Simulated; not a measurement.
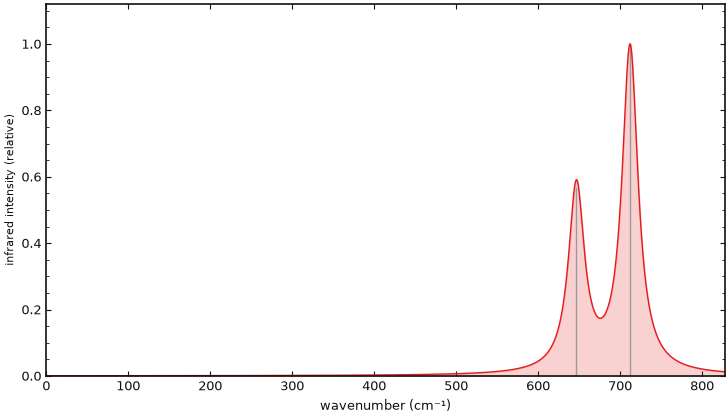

Computed with an electronic-structure code: infrared-active and silent optical phonons at the zone centre of an insulator with atoms at rest in the given cell, intensity summed over the level, zero macroscopic field, imaginary frequencies are negative; PAW. Level: PBEsol, no spin polarisation.

wave cutoff 420 eV; k mesh 12×12×6; occupations fixed; pressure 11 GPa.

The given structure:
```
Al N
1.0
     3.06649    0.00000    0.00000
    -1.53324    2.65565    0.00000
     0.00000    0.00000    4.88820
Al N
2 2
Direct
  0.33333 0.66667 0.00092
  0.66667 0.33333 0.50092
  0.33333 0.66667 0.38408
  0.66667 0.33333 0.88408
```

Figure. Infrared spectrum of the zone-centre phonons for AlN, space group P6_3mc (No. 186). Lines are broadened by Lorentzians of 24 cm⁻¹ full width; the spectrum is scaled to its strongest line. These are zero-field (TO) frequencies; inactive modes don't show.

The strongest infrared line is at 712.1 cm⁻¹, followed by 646.7 (57 % of it).

The PBEsol phonon run behind this needed 66 s of wall time on one thread of Intel Xeon 6975P-C (Granite Rapids), with a peak memory of 0.79 GiB. The host was shared with other jobs. The program was a development build.
